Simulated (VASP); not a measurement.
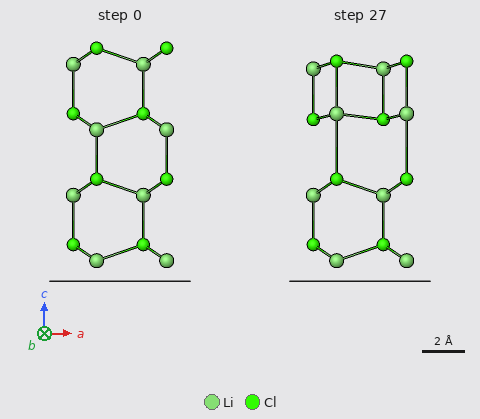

The structure of a slab of composition LiCl before (left) and after (right) a relaxation, at one scale.

The picture is a ball-and-stick view of the 2 × 2 repeat of the cell, outlined in the plane, without the vacuum, seen along the b axis.

The run lets the atoms move in a fixed cell. 4 atoms are held fixed.

Computed with Kohn-Sham DFT of a periodic cell, PBE with D3, VASP PAW PBE potentials, recommended (VASP 6.6.1).

The input:
```
SYSTEM = LiCl
  PREC = Accurate
  ENCUT = 520
  EDIFF = 1E-7
  ISMEAR = 0
  SIGMA = 0.05
  LREAL = .False.
  LASPH = .True.
  NELM = 80
  ALGO = Normal
  ISIF = 2
  LWAVE = .False.
  LCHARG = .False.
  LDIPOL = .True.
  IDIPOL = 3
  DIPOL = 0.5 0.5 0.500
  GGA = PE
  IVDW = 11
  IBRION = 2
  NSW = 40
  EDIFFG = -0.02
```

Launched with:
```bash
cat potpaw_PBE.64/Li_sv/POTCAR potpaw_PBE.64/Cl/POTCAR > POTCAR
mpirun -np 1 vasp_std > vasp.out
```

### Describe what moved and what it gained.

The atom that moves furthest is a Li atom (0.78 Å along the normal (+c)). Largest moves by element: Li 0.78 Å, Cl 0.63 Å. The lattice vectors keep their values. Some distances before and after: Cl–Li 3.960 → 2.548 Å, Cl–Li 2.397 → 3.177 Å, Cl–Li 2.397 → 2.284 Å, Cl–Li 2.397 → 2.462 Å. New near contacts form: Cl–Li (3.96 → 2.55 Å). Among the angles between lasting bonds that change: Li–Cl–Li 109.0° → 82.8°, Cl–Li–Cl 109.0° → 99.3°, Cl–Li–Cl 109.9° → 118.5°. After 27 geometry steps the energy has fallen by 0.246 eV per cell of the calculation. The largest force component goes from 0.61 to 1.2 eV/Å.

Timing: the PBE+D3 relaxation behind this (8 atoms in its input) took 56 min of wall time on one MPI rank of Intel Xeon Platinum 8559C (Emerald Rapids). The host was shared, so the time is rough.
